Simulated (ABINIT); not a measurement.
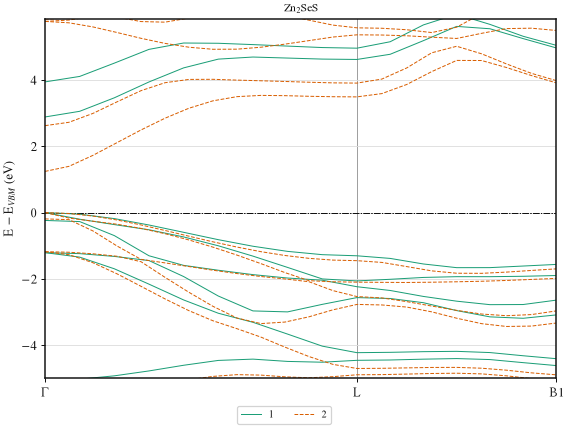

Band structures of Zn2SeS, space group R3m (No. 160), 4 atoms in the primitive cell (a = 3.907 Å, c = 19.151 Å (hexagonal axes)), by two methods on the same cell. Each is counted from its own valence-band top.

### Which curve is which? The methods: LDA, TB-mBJ.

1 is TB-mBJ; 2 is LDA. TB-mBJ gives a gap of 2.88 eV along the path and LDA gives a gap of 1.24 eV along the path.

Settings. TB-mBJ: JTH PAW LDA v2.0, no spin polarisation, no spin-orbit coupling, 6×6×6 k mesh, 707 eV cutoff, Fermi-Dirac smearing of 0.05 eV (ABINIT 10.8.3 (patched build)). LDA: JTH PAW LDA v2.0, no spin polarisation, no spin-orbit coupling, 8×8×8 k mesh, 599 eV cutoff, Fermi-Dirac smearing of 0.05 eV (ABINIT 10.8.3 (patched build)).

In reduced coordinates of the cell that was run, L is (0.5, 0, 0) and B1 is (0.5, 0.187, −0.187). Bands are joined in order of energy. Spin-orbit coupling is left out, which matters for Se. The cell comes from a database of computed structures, and whether it is the stable form of this composition wasn't checked. LDA, GGA and most meta-GGA functionals understate gaps. TB-mBJ: the constant c of TB-mBJ comes from the pseudo density here, which moves gaps by up to 0.3 eV between sets of potentials. TB-mBJ: the PAW data sets were made with another functional.

Wall times with 4 atoms in the input: LDA band structure, 3.4 min; TB-mBJ band structure, 13 min. They ran on 4 MPI ranks of Arm Neoverse V2. Launch command: `mpirun --bind-to none -np 4 abinit run.abi > log 2>&1`. The times give a sense of scale, and aren't a controlled comparison. The hosts were shared with other jobs, which can slow a run.
